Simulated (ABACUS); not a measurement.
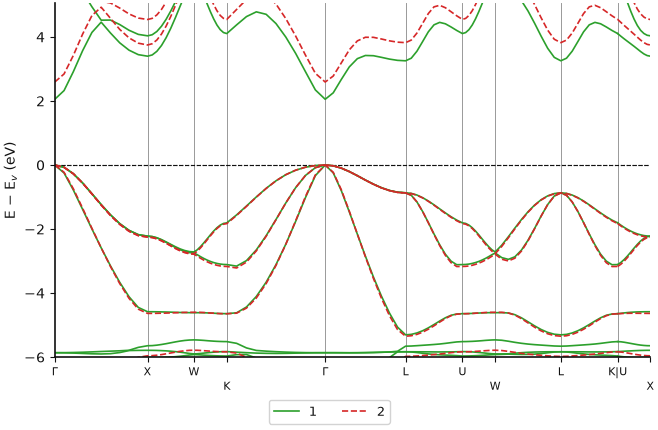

Band structures of zincblende ZnS, space group F-43m, 2 atoms in the primitive cell (cubic a = 5.404 Å), by two methods on the same cell. Each is counted from its own valence-band top.

Question: Which curve is which? The methods: BP86, rSCAN.

Answer: 1 is BP86; 2 is rSCAN. BP86 gives a gap of 2.05 eV along the path and rSCAN gives a gap of 2.59 eV along the path.

Settings. BP86: PseudoDojo NC SR 0.4.1 PBE standard, no spin polarisation, no spin-orbit coupling, 1143 eV cutoff, Fermi-Dirac smearing of 0.05 eV (ABACUS 3.10.1). rSCAN: SG15 ONCV 1.2 PBE, no spin polarisation, no spin-orbit coupling, 1320 eV cutoff, Fermi-Dirac smearing of 0.05 eV (ABACUS 3.10.1).

The density is read from an earlier self-consistent run, whose mesh may be coarse. The potentials were made for another functional. LDA, GGA and most meta-GGA functionals understate gaps.

Run times: of two timed runs behind this (inputs of 2 atoms), the shorter took 8.6 s of wall time and the longer 53 s, on 4 MPI ranks of Intel Xeon 6975P-C (Granite Rapids) or Intel Xeon Platinum 8488C (Sapphire Rapids). The hosts were shared with other jobs, which can slow a run.
